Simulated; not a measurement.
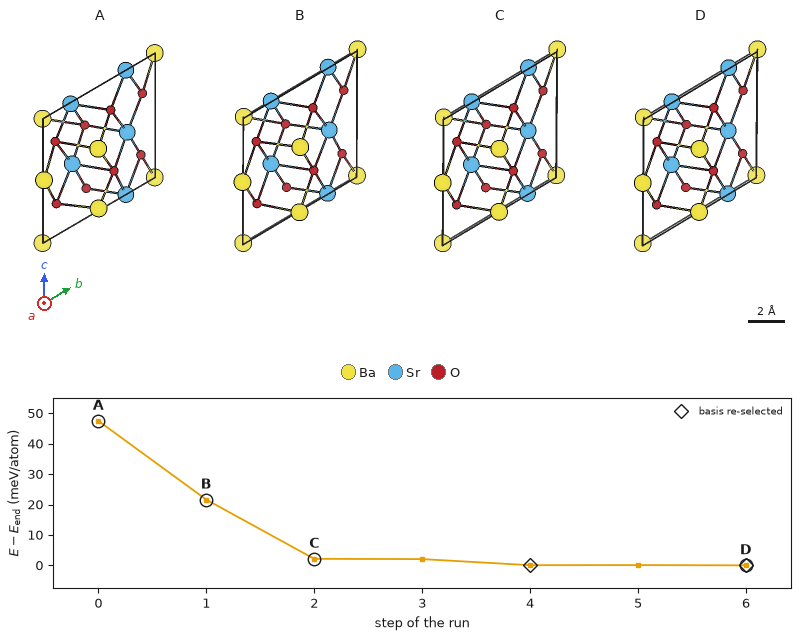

Frames of a relaxation of crystalline BaSrO$_{2}$ (built on the database structure type), marked on the history of the run. A ball-and-stick model of the cell of the calculation, reduced to other axes, seen along the a axis. Lengths and directions refer to the drawn axes.

Case: shaken.

These are results of DFT, PBEsol, plane waves, PAW, not measurements.

Input
```yaml
crystal:
  lattice:
    - [3.9058115019, 2.0139647708, 12.1195501266]
    - [-3.4463469896, 1.985473701, 11.9847486778]
    - [0.1025291329, -2.2539723941, 6.0707411757]
  atoms:
    - { symbol: Ba, position: [0.0043555955, -0.0014662214, -0.0153485082] }
    - { symbol: Sr, position: [0.2489014227, 0.2459920982, 0.5020073451] }
    - { symbol: O, position: [0.3971292985, 0.3549614438, 0.7642871423] }
    - { symbol: O, position: [0.1278176173, 0.1221396277, 0.2259799482] }
    - { symbol: Ba, position: [-0.0093444399, 0.5106604128, 0.0068274495] }
    - { symbol: Sr, position: [0.2611854999, 0.7392093883, 0.4832693406] }
    - { symbol: O, position: [0.3673490596, 0.8804885835, 0.7740830444] }
    - { symbol: O, position: [0.1140769266, 0.6223130101, 0.2588788287] }
    - { symbol: Ba, position: [0.5078952799, -0.0090008383, 0.0175920249] }
    - { symbol: Sr, position: [0.7539165425, 0.235594677, 0.529065461] }
    - { symbol: O, position: [0.8806294415, 0.3743601628, 0.7586714302] }
    - { symbol: O, position: [0.6289180498, 0.1245856937, 0.2187236812] }
    - { symbol: Ba, position: [0.5041444912, 0.5131257359, -0.0158406532] }
    - { symbol: Sr, position: [0.7398690335, 0.7605404129, 0.4936444088] }
    - { symbol: O, position: [0.8910179883, 0.8685013162, 0.7497983026] }
    - { symbol: O, position: [0.6148737004, 0.6226625706, 0.2487909121] }
kpoints:
  mp_grid: { grid: [4, 4, 6] }
hamiltonian:
  xc: pbesol
scf:
  occupations: { method: fermi_dirac, width: 0.05 }
relax:
  f_tol: 0.01
  cell: {}
  max_steps: 120
```

Q: What happens along the run?

A: The largest moves relative to the cell, 0.15 Å, are those of O3 and Ba13. O3 goes roughly along [1 3 0]. Largest moves by element: O 0.15 Å, Ba 0.15 Å, Sr 0.12 Å. The volume changes by +3.4 %, with a 6.476 → 6.522 Å (+0.7 %), b 7.353 → 7.488 Å (+1.8 %), c 7.451 → 7.488 Å (+0.5 %), α 60.9° → 60.0°, β 70.7° → 73.3°, γ 88.2° → 90.0°. Among the contacts that change: Sr6–Ba13 3.462 → 3.760 Å, Ba13–Sr14 3.519 → 3.760 Å, Ba5–O15 2.493 → 2.707 Å, Ba9–O12 2.918 → 2.708 Å. Bond angles that change, for instance: Sr6–O3–Ba13 81.6° → 90.2°, Ba9–O16–Sr10 168.9° → 176.8°, O3–Ba13–O16 172.2° → 180.0°. The space group (tolerance 0.01 Å) goes from P1 (No. 1) to R-3m (No. 166). Over 4 accepted moves (6 points after the start) the energy falls by 47.5 meV per atom. Largest force component: 0.92 eV/Å at the start, 0.0011 eV/Å at the end. The pressure goes from 3.70 to 0.01 GPa. The SCF was repeated twice at an unchanged geometry on a basis and grid sized afresh for the cell, which shifted the energy by 2.0 meV per atom at most. Energy changes below include the shifts from bases selected anew. From step 0 to 1: Ba13 moves most (0.20 Å), volume +4.4 %, energy −25.9 meV per atom. From step 1 to 2: Sr14 moves most (0.09 Å), volume −1.5 %, energy −19.5 meV per atom. From step 2 to 6: volume +0.5 %, energy −2.1 meV per atom.

Run time: the PBEsol relaxation behind this (16 atoms in its input) took 36 s of wall time on one NVIDIA H100 GPU, with 2 threads of AMD EPYC 7R13 (Zen 3). The host was shared, so the time is rough. The program was a development build.
